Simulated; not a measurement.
Take the following structure.

```
CELL_PARAMETERS angstrom
5.40676 0.00000 0.00000
0.00000 5.40676 0.00000
0.00000 0.00000 5.40676
ATOMIC_POSITIONS crystal
Ba 0.00000 0.00000 0.00000
O 0.50000 0.00000 0.00000
Ba 0.00000 0.50000 0.50000
O 0.50000 0.50000 0.50000
Ba 0.50000 0.00000 0.50000
O 0.00000 0.00000 0.50000
Ba 0.50000 0.50000 0.00000
O 0.00000 0.50000 0.00000
```

### Interpret the file: composition, symmetry and coordination.

Its composition is BaO. It belongs to space group Fm-3m (No. 225) and has a face-centred cubic lattice. Type of structure: rock salt (NaCl type). There are 8 atoms in the cell: 4 Ba, 4 O. The polyhedra are BaO6 octahedra; they share corners and edges. Around each Ba lie six O in an octahedral arrangement at 2.70 Å. About every O there are six Ba in an octahedral arrangement at 2.70 Å. The bonds build a three-dimensional framework.

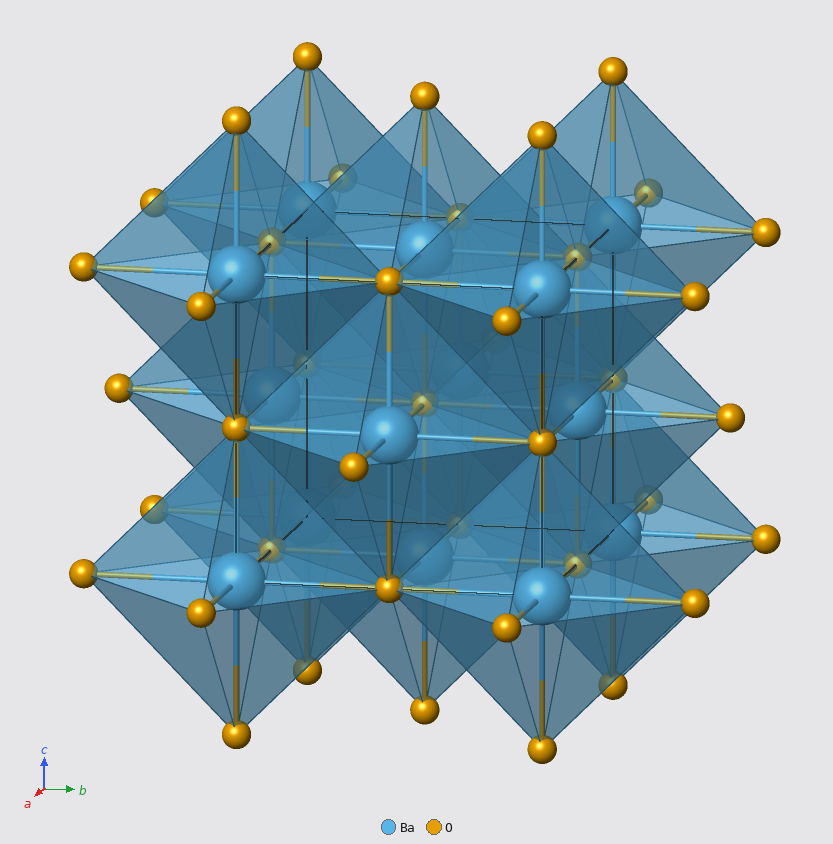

A polyhedral rendering, viewed slightly off an axis. The conventional unit cell is outlined; an atom on or near a face, edge or corner is repeated at each equivalent position. Some neighbours outside the box are added. Colours: barium blue, oxygen orange.

It derives from a structure as deposited in the Crystallography Open Database. The cell was then strained or its atoms displaced on purpose. It went into a calculation with the program.

At this level of theory the cell isn't at rest (compressed, at 8 GPa), so its distances can differ from those at equilibrium, the more so the softer the solid.

Run time: the run behind this (2 atoms in its input) took 1.9 s of wall time on one thread (processor not recorded). The program was a development build.
